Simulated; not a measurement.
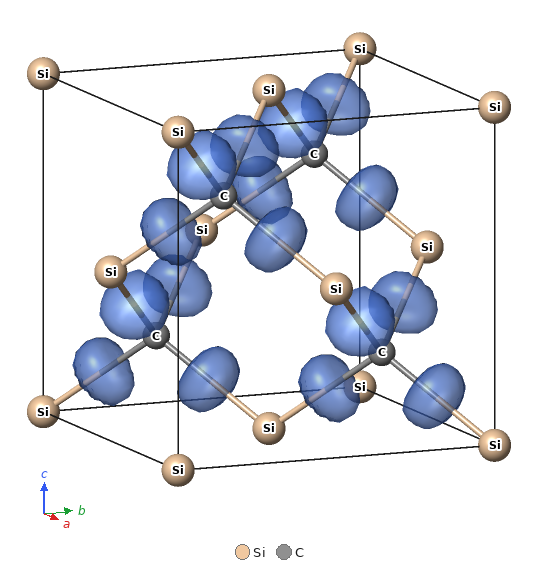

SiC. Isosurface of the ELF at 0.85 (blue), seen slightly off an axis. Only the valence region is drawn (cores and ρ < 0.01 e/Å³ removed). Sticks mark near contacts.

Space group F-43m; computed pressure about 3 GPa in this cell.

All numbers below come from Kohn-Sham DFT of a periodic cell, PBE, built-in PAW.

```xyz
8
Lattice="4.3580 0.0000 0.0000 0.0000 0.0000 -4.3580 0.0000 4.3580 0.0000" Properties=species:S:1:pos:R:3 pbc="T T T"
Si    2.1790    0.0000   -2.1790
Si    0.0000    2.1790   -2.1790
Si    0.0000    0.0000    0.0000
Si    2.1790    2.1790    0.0000
C     3.2685    1.0895   -3.2685
C     1.0895    3.2685   -3.2685
C     1.0895    1.0895   -1.0895
C     3.2685    3.2685   -1.0895
```

Describe the localisation domains.

Answer. The surface consists of 16 regions between bonded C–Si atoms (shared pairs), counted in one cell of 8 atoms. Any copies at cell faces, edges or corners count once. Along the contacts the grid gives the following. Si–C (1.89 Å): the ELF peaks at about 0.95 between the atoms: a covalent bond.

Does the calculation make it a metal, or give it a gap?

Answer. It is gapped, with a Kohn–Sham gap of 1.4 eV on the k-point mesh, an upper bound to the gap of this method.

Cost: a run of the PBE single point behind this (2 atoms in its input) needed 1.1 s of wall time on one thread of Intel Xeon at 2.3 GHz, with a peak memory of 0.3 GiB. Launch command: `dft run input.yaml --threads 1 --pin off --max-ram 3584MiB --backend cpu --events-out ev --progress --plain --runs-dir out`. The host was shared with other jobs. The program was a development build.
